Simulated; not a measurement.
# W₄Se₈F (cell charge −1, with a compensating background) (cell with a defect): what the fields show

Input

```
crystal:
  lattice:
    - [3.2789855179, -5.6793695143, 0.0]
    - [-6.5579710358, 0.0, 0.0]
    - [0.0, 0.0, -7.0056196758]
  atoms:
    - { symbol: W, position: [0.0, 0.5, 1.0] }
    - { symbol: W, position: [0.5, 0.5, 1.0] }
    - { symbol: W, position: [0.0, 1.0, 1.0] }
    - { symbol: W, position: [0.5, 1.0, 1.0] }
    - { symbol: Se, position: [0.1666666667, 0.3333333333, 0.7594471778] }
    - { symbol: Se, position: [0.6666666667, 0.3333333333, 0.7594471778] }
    - { symbol: Se, position: [0.1666666667, 0.8333333333, 0.7594471778] }
    - { symbol: Se, position: [0.6666666667, 0.8333333333, 0.7594471778] }
    - { symbol: Se, position: [0.1666666667, 0.3333333333, 0.2405528222] }
    - { symbol: Se, position: [0.6666666667, 0.3333333333, 0.2405528222] }
    - { symbol: Se, position: [0.1666666667, 0.8333333333, 0.2405528222] }
    - { symbol: Se, position: [0.6666666667, 0.8333333333, 0.2405528222] }
    - { symbol: F, position: [0.4483535514, 0.5633737694, -0.4600566395] }
total_charge: -1
basis:
  ecutwfc: 420
kpoints:
  mp_grid: { grid: [6, 6, 4] }
hamiltonian:
  xc: pbe
  pseudopotentials: { kind: paw, paw: { folder: soft_1 } }
  dispersion: d3bj
scf:
  occupations: { method: gaussian, width: 0.05 }
output:
  forces: true
  stress: true
  eigenvalues: true
  write_density: true
  write_potential: true
  elf: true
  volumetric_format: npy
relax:
  adjacent_minimum: "off"
  f_tol: 0.03
  max_steps: 40
```

Launched as:

```sh
dft run input.yaml --threads 4 --pin off --max-ram 8192MiB --backend cpu --events-out ev --progress --plain --runs-dir out
```

The fields are those of the run's last geometry, not of the input's.

PAW files of the earlier set (soft_1).

The calculation used an electronic-structure code, DFT PBE+D3(BJ), scalar-relativistic, plane waves, PAW.

In a PAW calculation such maps are meaningful between the atoms, not at the nuclei.

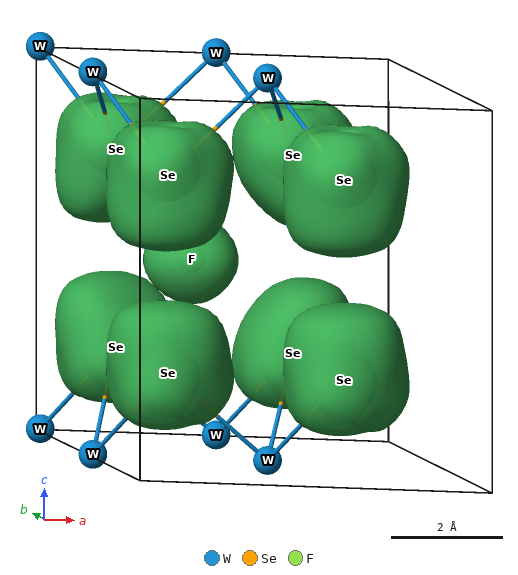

Figure 1. Isosurface of the electron localisation function at 0.65 (green), seen slightly off an axis. Core shells and regions of very low density are left out. Sticks mark near contacts.

### Describe the localisation domains.

The ELF exceeds this value in one region wrapped around F (its valence shell) and eight regions wrapped around Se (the valence shell of each), counted in one cell of 13 atoms. Regions shared between cells count once. Along the contacts the grid gives the following. W–Se (2.52 Å): the ELF is about 0.55 at the midpoint. Se–F (2.63 Å): the ELF is about 0.15 at the midpoint: no localised pair shows between them.

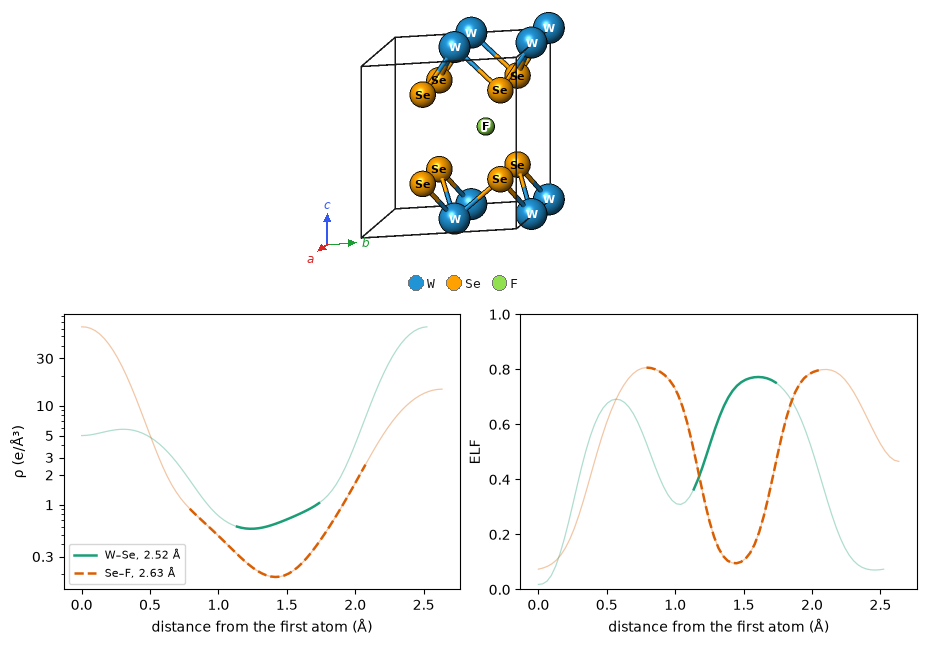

Figure 2. Valence pseudo-density and ELF along straight lines between neighbouring atoms. Thin, pale parts lie inside the atomic spheres. The structure is drawn too.

### Compare the contacts.

W–Se (2.52 Å): the density is about 0.57 e/Å³ at the midpoint; the ELF is about 0.55 at the midpoint.
Se–F (2.63 Å): ρ is about 0.2 e/Å³ halfway; the ELF is about 0.15 at the midpoint; no localised pair shows between them.

### Does the calculation make it a metal, or give it a gap?

It is gapped, with a Kohn–Sham gap of 0.98 eV at the computed k-points (the band edges may lie off the mesh, which would make the gap smaller).

Timing: the PBE+D3(BJ) relaxation behind this (13 atoms in its input) needed 9.4 min of wall time on 4 threads of Intel Xeon Platinum 8488C (Sapphire Rapids), with a peak memory of 2.1 GiB. The host was shared, so the time is rough. The program was a development build.
